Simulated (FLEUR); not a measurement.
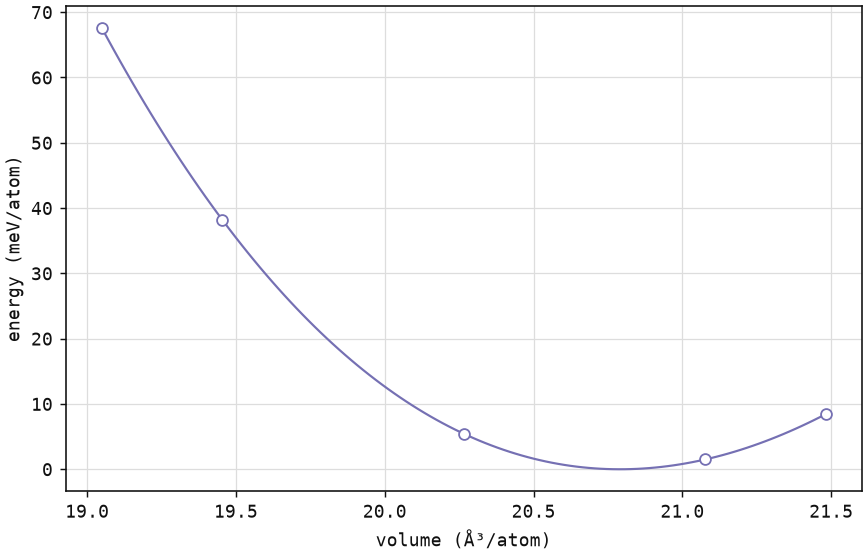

The plot gives the computed energy against volume.

Method: all-electron LAPW DFT, no spin polarisation; energies at scaled volumes of the given cell, shape and fractions fixed, counted from the fit's minimum, third-order Birch-Murnaghan fit (FLEUR MaX-R8.1 (later development tree)). Level: Wigner.

> For which of these solids was it computed?
A. PtSe₂, P-3m1 (No. 164)
B. CdSe, F-43m (No. 216)
C. P, Cmce (No. 64)

A, PtSe₂: energy from 1.51 meV/atom to 67.58 meV/atom, V0 20.79 Å³/atom, B0 125 GPa. The others give: P, energy from 0.53 meV/atom to 26.23 meV/atom, V0 20.68 Å³/atom, B0 73 GPa; CdSe, energy from 0.15 meV/atom to 37.89 meV/atom, V0 27.95 Å³/atom, B0 52.7 GPa.

For P, limits of the calculation: the atomic fractions, and in a volume scan the shape, are frozen while scaling, which makes layered, chain and framework solids too stiff.

For PtSe₂, limits of the calculation: spin-orbit coupling left out, heavy elements; the atomic fractions, and in a volume scan the shape, are frozen while scaling, which makes layered, chain and framework solids too stiff.
